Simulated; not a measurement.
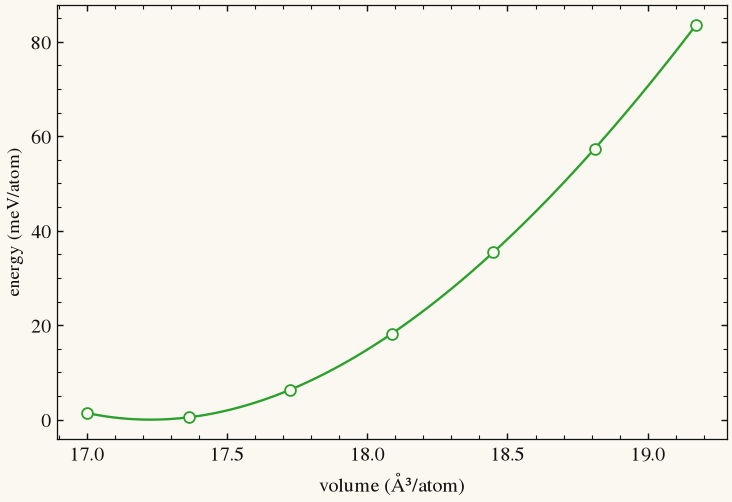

The picture above shows the energy against volume for ZrS, space group Fm-3m (No. 225).

Structure:
```cif
data_structure
_symmetry_space_group_name_H-M 'P 1'
_symmetry_Int_Tables_number 1
_cell_length_a 3.7123
_cell_length_b 3.7123
_cell_length_c 3.7123
_cell_angle_alpha 60.000
_cell_angle_beta 60.000
_cell_angle_gamma 60.000
_cell_volume 36.18
loop_
_atom_site_label
_atom_site_type_symbol
_atom_site_fract_x
_atom_site_fract_y
_atom_site_fract_z
_atom_site_occupancy
Zr1 Zr 0.00000 0.00000 0.00000 1
S1 S 0.50000 0.50000 0.50000 1
```

Computed with an electronic-structure code: plane-wave DFT, no spin polarisation; energies at scaled volumes of the given cell, shape and fractions fixed, counted from the fit's minimum, third-order Birch-Murnaghan fit. Level: PBEsol.

- k mesh: 9×9×9
- occupations: Fermi–Dirac
- smearing width: 0.05 eV
- potentials: built-in PAW
- wave cutoff: 420 eV
- density cutoff: 1680 eV

This calculation gives: equilibrium volume 17.23 Å³/atom and bulk modulus 148 GPa.

Now the level changes from PBEsol to r2SCAN. The second calculation uses wave cutoff 500.0 eV. What happens?

The equilibrium volume rises from 17.23 to 17.82 Å³/atom (+3.4 %) and the bulk modulus falls from 148 to 140 GPa (−5.4 %).

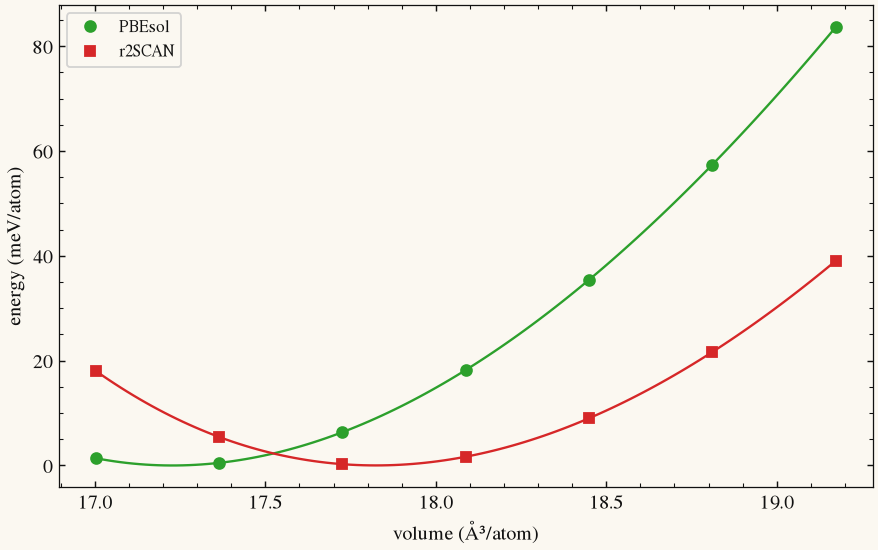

The two results together.

V0 and the bulk modulus come from third-order Birch–Murnaghan fits.

Wall time of the runs with 2 atoms in the input: PBEsol single point (7 runs), 3 to 4.9 s each on one thread; r2SCAN single point (7 runs), 3.6 to 4.2 s each on 2 threads; PBEsol equation of state, 25 s on one thread; r2SCAN equation of state, 27 s on 2 threads. They ran on Arm Neoverse N1 or Intel Xeon at 2.3 GHz. Each time covers all that its run computed. The hosts were shared, and the program was a development build.
